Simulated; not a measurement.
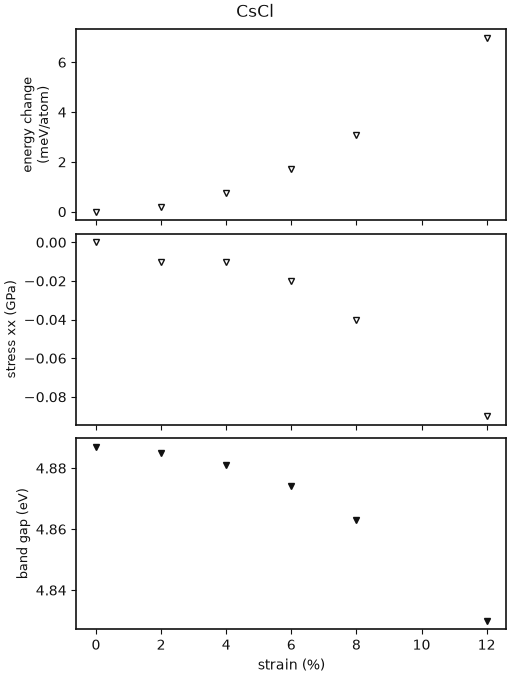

Computed with an electronic-structure code: energy, stress and cell of a relaxed crystal along a series of strains, atoms and what the cell freedom names relaxed within the symmetry; stress is positive in compression; plane waves with PAW datasets, Γ-centred k mesh; energies extrapolated to zero smearing. Level: PBEsol, no spin polarisation.

| setting | value |
| --- | --- |
| wave cutoff | 420 eV |
| k mesh | 6×6×4 |
| occupations | Gaussian |
| smearing width | 0.02 eV |
| strain kind | shear ca |
| cell freedom | cell held, c moved along a by strain times its height |

Cell as given: a = 4.878 Å, b = 4.878 Å, c = 6.898 Å, α = 90.00°, β = 90.00°, γ = 90.00°; 4 atoms.

**Figure.** Energy change, stress xx and band gap against strain for CsCl, space group Fm-3m (No. 225).

The stress yy equals the stress xx.

The energy change rises from 0.00 meV/atom at strain 0 % to 6.98 meV/atom at 12 %. The stress xx falls from 0.00 GPa at strain 0 % to −0.09 GPa at 12 %. The band gap stays open and runs from 4.887 eV at strain 0 % to 4.830 eV at 12 %.

Cost: 6 timed runs behind this (PBEsol single point; inputs of 4 atoms) took 3.6 to 6.9 s of wall time each (median 3.7 s), on one thread (processor not recorded). The program was a development build.
